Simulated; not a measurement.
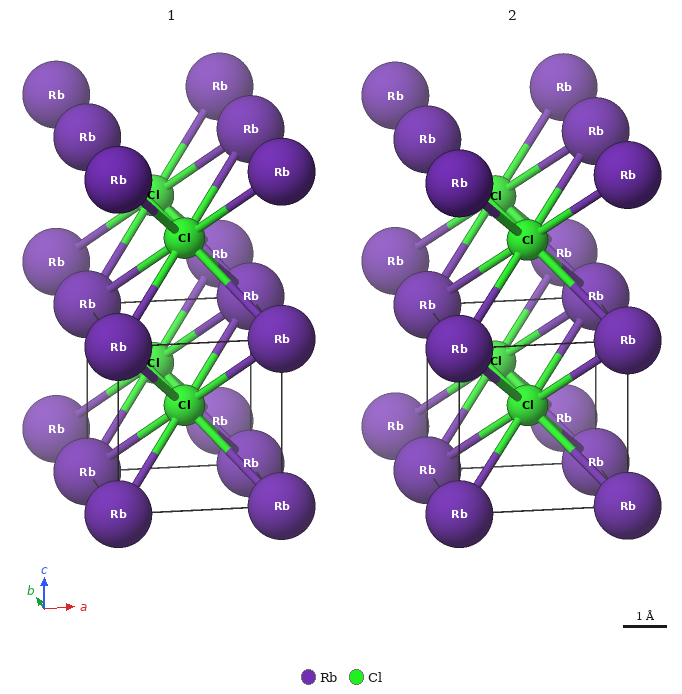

Two geometries of solid RbCl (set up in Pm-3m): one is the relaxed structure, the other was perturbed away from it. Style: ball-and-stick. Shown: the cell of the calculation, repeated 1 × 2 × 2 with one cell outlined, slightly off an axis.

Computed with DFT PBE, scalar-relativistic, plane waves, PAW. Set-up: plane-wave cutoff 420 eV; k-point mesh 6 × 6 × 6; occupations gaussian; smearing width 0.02 eV; no spin polarisation.

**Which is the distorted one, and what does the distortion cost?**

Structure 1 is the perturbed one. Biaxial strain in the a–b plane, −3.0 %, is applied. The c axis and the atoms are relaxed. It costs 8.7 meV per atom. Pressure: 0.0 GPa before, 1.0 GPa after. The principal stresses (compression positive) are 0.0 GPa along c and 1.5 GPa across it. The gap on the k-mesh: 4.77 eV before, 4.90 eV after. Cell: a = b 3.998 → 3.879 Å (−3.0 %), c 3.998 → 4.042 Å (+1.1 %). Volume −4.9 %. No atom moves by more than 0.005 Å relative to the cell. Near-neighbour distances before and after: Cl–Rb 3.463 → 3.407 Å. The space group (tolerance 0.01 Å) goes from Pm-3m (No. 221) to P4/mmm (No. 123).

Wall-clock times with 2 atoms in the input, where recorded: PBE single point, 1 s; PBE cell relaxation, 7 s. They ran on one thread (processor not recorded). The times give a sense of scale, and aren't a controlled comparison. The program was a development build.
